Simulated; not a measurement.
**ZnSnO$_{3}$ (charge −1): single-point calculation**

ZnSnO$_{3}$ (R-3, 10 atoms in the cell, total charge −1), computed with DFT, PBE, plane waves, PAW, no spin polarisation.

The structure derives from a Materials Project entry. Figures and captions count atoms from 1; the log counts them from 0 in places.

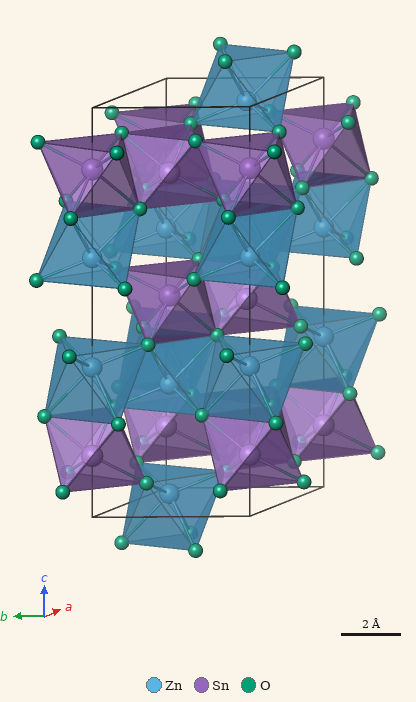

Figure 1. The structure as given in the input (polyhedral view of the cell 3 times as large as that of the calculation, set on its symmetry axes, seen at an oblique angle; polyhedra are completed across the faces of the cell). An atom can appear more than once, as a periodic image.

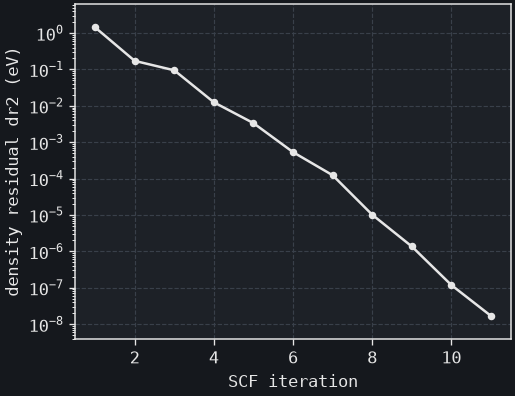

Figure 2. Convergence of the self-consistent field: density residual dr2 against the SCF iteration. The residual falls at every step.

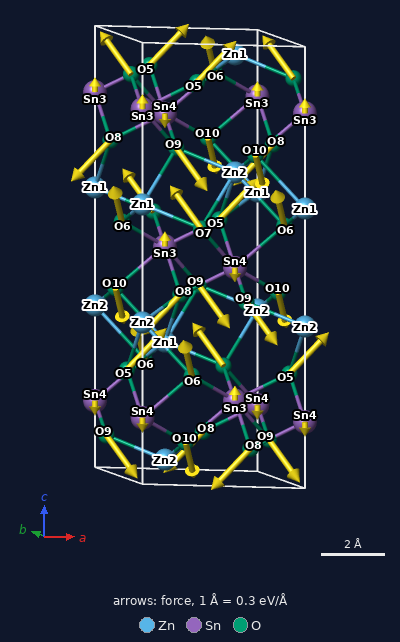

Figure 3. Forces on the atoms as yellow arrows (ball-and-stick view of the cell 3 times as large as that of the calculation, set on its symmetry axes, seen slightly off an axis; atoms are numbered from 1 in the order of the input); the smallest are left out. The largest act on all 6 O atoms (0.56 eV/Å). The geometry is not a stationary point of this energy.

The input that produced these results follows, with the program's output.

**Input file**
```yaml
crystal:
  lattice:
    - [2.6858089824, 1.550652539, 4.7593783821]
    - [-2.6858089824, 1.550652539, 4.7593783821]
    - [0.0, -3.101305078, 4.7593783821]
  atoms:
    - { symbol: Zn, position: [0.3663585566, 0.3663585566, 0.3663585566] }
    - { symbol: Zn, position: [0.6336414434, 0.6336414434, 0.6336414434] }
    - { symbol: Sn, position: [0.1501688644, 0.1501688644, 0.1501688644] }
    - { symbol: Sn, position: [0.8498311356, 0.8498311356, 0.8498311356] }
    - { symbol: O, position: [0.0505505882, 0.4454694455, 0.7597792599] }
    - { symbol: O, position: [0.7597792599, 0.0505505882, 0.4454694455] }
    - { symbol: O, position: [0.4454694455, 0.7597792599, 0.0505505882] }
    - { symbol: O, position: [0.9494494118, 0.5545305545, 0.2402207401] }
    - { symbol: O, position: [0.5545305545, 0.2402207401, 0.9494494118] }
    - { symbol: O, position: [0.2402207401, 0.9494494118, 0.5545305545] }
basis:
  ecutwfc: 420
  ecutrho_ratio: 6
kpoints:
  mp_grid: { grid: [6, 6, 6] }
hamiltonian:
  xc: pbe
scf:
  occupations: { method: tetrahedron_uncorrected }
output:
  forces: true
  eigenvalues: true
  stress: true
total_charge: -1
```

Launch command:
```bash
dft run input.yaml --threads 4 --pin off --max-ram 10240MiB --backend cpu --events-out ev --progress --plain --runs-dir out
```

**Log**
```
Engine: dft, aarch64-unknown-linux-gnu
Pseudopotentials: kind: paw
Pseudopotential: Zn, paw, valence charge 12, recommended cutoff 420 eV (normal), Zn.paw
Pseudopotential: Sn, paw, valence charge 14, recommended cutoff 420 eV (normal), Sn.paw
Pseudopotential: O, paw, valence charge 6, recommended cutoff 420 eV (normal), O.paw
Functional definition: PBE
  parameter kappa = 0.804
  parameter beta = 0.06672455060314922
  exchange = pbe_x(kappa = kappa, mu = beta*pi^2/3)
  correlation = pbe_c(beta = beta)
Crystal: 10 atoms, lattice volume = 118.930 Å³
Basis set: ecut = 420 eV, 2301 PW (Γ), exchange–correlation on 96×96×96 points (8 copies of the dense FFT grid, shifted against one another)
Bands: 55, of which v1, the nominal top of the filled ones, is band 45 counted from 1 (44 counted from 0)
Symmetry: 6 space group operations
Space group: R-3 (ITA 148), of the structure as read, at distance tolerance 4.9e-5 Å
k-points: 40 of 216
Non-local potential: Zn, projectors of the file, l = 0: 2, l = 1: 2, l = 2: 3, l = 3: 1
Non-local potential: Sn, projectors of the file, l = 0: 2, l = 1: 2, l = 2: 2, l = 3: 2
Non-local potential: O, projectors of the file, l = 0: 2, l = 1: 2, l = 2: 1
PAW form: soft (Blöchl's): semilocal exchange-correlation on the pseudo side does not see the compensation charge
PAW one-centre angular grid: Zn, 590 points (default); XC on 64 Gauss nodes
PAW one-centre angular grid: Sn, 590 points (default); XC on 64 Gauss nodes
PAW one-centre angular grid: O, 110 points (default); XC on 64 Gauss nodes
Initial density: superposition of atomic densities (neutral atoms scaled as one to the charged cell's electrons: chi_scale 0, normalization atom), corrected by the library's trained network
Initial wavefunctions: pseudopotential atomic-orbital guess
Functional: x = pbe(κ = 0.804, μ = 0.2195149727645171), c = pbe(β = 0.06672455060314922)
SCF iter   1: F=—  HF=-22079.861419 eV  |F-HF|=—  |Δ(HF+E_count)|=         —  Δρ=4.51e-2  dr2=1.43e0  ethr=1.77e-3  ⟨swp⟩=6.6  Hψ=9298  notcnv=0  defer=2
preconditioner: auto → Kerker (q_TF=auto, 2.600 Å⁻¹)  [metal: no gap  n_scr=32 (ndim 8)  ℏωp=32.1 eV  f_vac=0.022]
SCF iter   2: F=—  HF=-22079.400439 eV  |F-HF|=—  |Δ(HF+E_count)|=   4.61e-1  Δρ=1.25e-2  dr2=1.72e-1  ethr=1.60e-3  ⟨swp⟩=2.0  Hψ=3850  notcnv=0  defer=172
SCF iter   3: F=—  HF=-22079.302067 eV  |F-HF|=—  |Δ(HF+E_count)|=   9.84e-2  Δρ=8.83e-3  dr2=9.46e-2  ethr=1.93e-4  ⟨swp⟩=2.0  Hψ=3559  notcnv=0  defer=172
SCF iter   4: F=—  HF=-22079.271669 eV  |F-HF|=—  |Δ(HF+E_count)|=   3.04e-2  Δρ=2.80e-3  dr2=1.25e-2  ethr=1.06e-4  ⟨swp⟩=2.0  Hψ=3336  notcnv=0  defer=172
SCF iter   5: F=—  HF=-22079.273926 eV  |F-HF|=—  |Δ(HF+E_count)|=   2.26e-3  Δρ=1.65e-3  dr2=3.35e-3  ethr=1.40e-5  ⟨swp⟩=2.0  Hψ=3902  notcnv=0  defer=172
SCF iter   6: F=—  HF=-22079.273917 eV  |F-HF|=—  |Δ(HF+E_count)|=   8.81e-6  Δρ=4.79e-4  dr2=5.34e-4  ethr=3.76e-6  ⟨swp⟩=2.0  Hψ=3409  notcnv=0  defer=172
SCF iter   7: F=—  HF=-22079.274075 eV  |F-HF|=—  |Δ(HF+E_count)|=   1.58e-4  Δρ=2.55e-4  dr2=1.24e-4  ethr=6.00e-7  ⟨swp⟩=2.7  Hψ=3477  notcnv=0  defer=172
SCF iter   8: F=—  HF=-22079.274099 eV  |F-HF|=—  |Δ(HF+E_count)|=   2.36e-5  Δρ=6.73e-5  dr2=1.02e-5  ethr=1.39e-7  ⟨swp⟩=3.0  Hψ=4158  notcnv=0  defer=172
SCF iter   9: F=—  HF=-22079.274101 eV  |F-HF|=—  |Δ(HF+E_count)|=   2.47e-6  Δρ=2.49e-5  dr2=1.37e-6  ethr=1.14e-8  ⟨swp⟩=3.0  Hψ=3524  notcnv=0  defer=172
SCF iter  10: F=—  HF=-22079.274101 eV  |F-HF|=—  |Δ(HF+E_count)|=   2.85e-7  Δρ=6.80e-6  dr2=1.19e-7  ethr=1.54e-9  ⟨swp⟩=3.0  Hψ=3541  notcnv=0  defer=172
SCF iter  11: F=-22079.274101 eV  HF=-22079.274101 eV  |F-HF|=3.86e-9  |Δ(HF+E_count)|=   1.61e-8  Δρ=2.48e-6  dr2=1.69e-8  ethr=1.12e-10  ⟨swp⟩=7.9  Hψ=8950  notcnv=0
SCF 1 converged in 11 iterations: F = -22079.274101 eV  dr2 = 1.69e-8
  greatest PAW one-centre occupation: 0.996 electrons in one spin orbital (limit 2), on the Sn atom at site 3 (counted from 0), in its partial waves of l = 2
SCF converged after 11 iterations
Free energy (F): -22079.274101 eV
Harris-Foulkes:  -22079.274101 eV  (|F-HF|=3.86e-9)
Internal energy: -22079.274101 eV  (E = F + TS)
E sigma→0 (E₀):  -22079.274101 eV
Fermi energy:    12.603264 eV
--- Per-component energies (eV) ---
  E_band       = -21.118782
  E_kinetic    = 1709.355139
  E_local      = -6668.645647  (includes V_loc(G=0)·N_el)
  E_nonlocal   = 1472.583928
  E_hartree    = 3049.908683
  E_xc         = -1487.355531
  E_vxc        = -869.394932  (∫ρ·V_xc dr)
  E_paw        = -12906.207926  (= ΣΔE_a)
  E_vpaw       = -1764.838566  (= ΣTr[D̂ρ^β])
  E_aug_tail   = 0.003182  (compensation charges beyond the density's cutoff)
  E_ewald      = -7248.915930
  E_smearing   = -0.000000  (= −TS)
  E_closure    = -0.000000  (closes the sum)
  E_deformation_potential = -16.370515  (in the stress; not in F)
  Σ components = -22079.274101   (vs F -22079.274101, Δ=0.00e0)
--- Forces (eV/Å), atoms counted from 1 ---
  atom   1  Zn     0.00000000     0.00000000    -0.03721759
  atom   2  Zn    -0.00000000    -0.00000000     0.03721759
  atom   3  Sn    -0.00000000     0.00000000    -0.14347918
  atom   4  Sn     0.00000000    -0.00000000     0.14347918
  atom   5  O      0.01092421     0.40200938    -0.38953851
  atom   6  O     -0.35361244    -0.19154405    -0.38953851
  atom   7  O      0.34268824    -0.21046533    -0.38953851
  atom   8  O     -0.01092421    -0.40200938     0.38953851
  atom   9  O     -0.34268824     0.21046533     0.38953851
  atom  10  O      0.35361244     0.19154405     0.38953851
  max |Σ_I F_I| component: 2.22e-16 eV/Å
--- Stress (GPa, compression-positive) ---
        8.329709       0.000000      -0.000000
       -0.000000       8.329709      -0.000000
       -0.000000      -0.000000       6.218346
  P = ⅓ Tr σ = 7.6259 GPa (76.259 kbar)
--- Band table (eV; the first three rows and the last of 40) ---
  k-point 0: bands = ["-11.9048", "-11.9048", "-11.6623", "-11.6623", "-11.3787", "-11.3014", "-11.2818", "-11.2818", "-11.2593", "-11.2593", "-9.8516", "-8.1496", "-7.8754", "-7.8754", "-7.1671", "-7.1671", "1.6789", "1.7426", "3.3104", "3.3104", "3.6180", "3.6180", "3.7562", "3.9186", "3.9186", "4.0837", "4.0837", "4.2295", "4.4741", "4.4741", "4.8784", "5.2312", "5.5952", "5.6145", "5.6145", "7.4766", "7.4766", "7.6978", "7.6978", "7.9382", "7.9555", "7.9555", "8.2496", "8.2496", "9.5575", "13.6373", "14.2753", "15.6964", "17.0670", "17.1571", "17.1571", "17.6731", "18.0106", "18.0106", "18.8037"]
  k-point 1: bands = ["-11.9499", "-11.9204", "-11.6432", "-11.6111", "-11.3793", "-11.3250", "-11.2980", "-11.2752", "-11.2442", "-11.2405", "-9.7481", "-8.1801", "-8.0365", "-7.8674", "-7.1812", "-7.1402", "1.6776", "1.8198", "3.1319", "3.3721", "3.4690", "3.6775", "3.7794", "3.9192", "3.9932", "4.1046", "4.1370", "4.2343", "4.3735", "4.6241", "4.8606", "5.3342", "5.7258", "5.8180", "6.1408", "6.7569", "7.1823", "7.5087", "7.6584", "7.7608", "7.8587", "7.9269", "8.1629", "8.2921", "10.4477", "13.6979", "14.4466", "15.3957", "16.1208", "16.8772", "17.4291", "17.8750", "18.4802", "18.6159", "18.6833"]
  k-point 2: bands = ["-12.0128", "-11.9451", "-11.6124", "-11.5364", "-11.3842", "-11.3558", "-11.3093", "-11.2588", "-11.2311", "-11.2225", "-9.4493", "-8.4800", "-8.2058", "-7.8310", "-7.2098", "-7.1115", "1.6955", "2.0410", "2.8289", "3.3288", "3.5312", "3.6823", "3.7351", "3.9681", "4.0220", "4.1543", "4.1669", "4.3556", "4.3647", "4.8741", "4.9707", "5.4984", "5.6419", "6.1726", "6.3020", "6.6957", "6.9718", "7.0998", "7.4118", "7.4843", "7.7250", "7.7939", "8.0923", "8.3110", "11.8432", "13.5287", "14.5104", "14.6772", "15.9377", "16.5247", "17.4190", "18.2290", "18.3474", "18.4482", "19.1410"]
  k-point 39: bands = ["-11.9004", "-11.9004", "-11.6619", "-11.6619", "-11.3758", "-11.3116", "-11.2832", "-11.2832", "-11.2586", "-11.2586", "-9.4695", "-8.6662", "-7.8668", "-7.8668", "-7.2018", "-7.2018", "1.5684", "2.8554", "3.3333", "3.3333", "3.5703", "3.7033", "3.7033", "3.7889", "3.8964", "3.8964", "4.0612", "4.0612", "4.8481", "5.2584", "5.3225", "5.3225", "5.3925", "5.3925", "5.8146", "6.3836", "6.9658", "6.9658", "7.2882", "7.2882", "7.9508", "7.9508", "8.1108", "8.1108", "12.2761", "12.9552", "14.5699", "15.8136", "16.4544", "16.5730", "17.6591", "17.6591", "18.3654", "18.3654", "19.7195"]
```

**Results in brief**

```json
{"quantity": "outcome", "value": "converged"}
{"quantity": "space group (tolerance 0.01 Å)", "value": "R-3 (148)"}
{"quantity": "electrons treated", "value": "89"}
{"quantity": "free energy", "value": "−22079.2741 eV"}
{"quantity": "Fermi energy", "value": "12.603 eV"}
{"quantity": "gap on the k-point mesh", "value": "none (metallic)"}
{"quantity": "pressure", "value": "7.63 GPa"}
{"quantity": "largest force (length of the vector)", "value": "0.560 eV/Å"}
{"quantity": "hardware", "value": "4 threads of Arm Neoverse V1, 24 GiB of memory available, shared host"}
{"quantity": "wall time", "value": "8.6 s (CPU time 24 s)"}
{"quantity": "peak memory", "value": "0.64 GiB"}
```

**Notes**

Settings noted for this run: scf.occupations.width removed; scf.occupations.method set to tetrahedron_uncorrected (from gaussian); basis.ecutrho_ratio set to 6; total_charge set to -1. The cell is charged and computed with a neutralising background, so its energy and pressure depend on the cell and aren't those of a real crystal. The cell holds an odd number of electrons but the run has no spin polarisation.
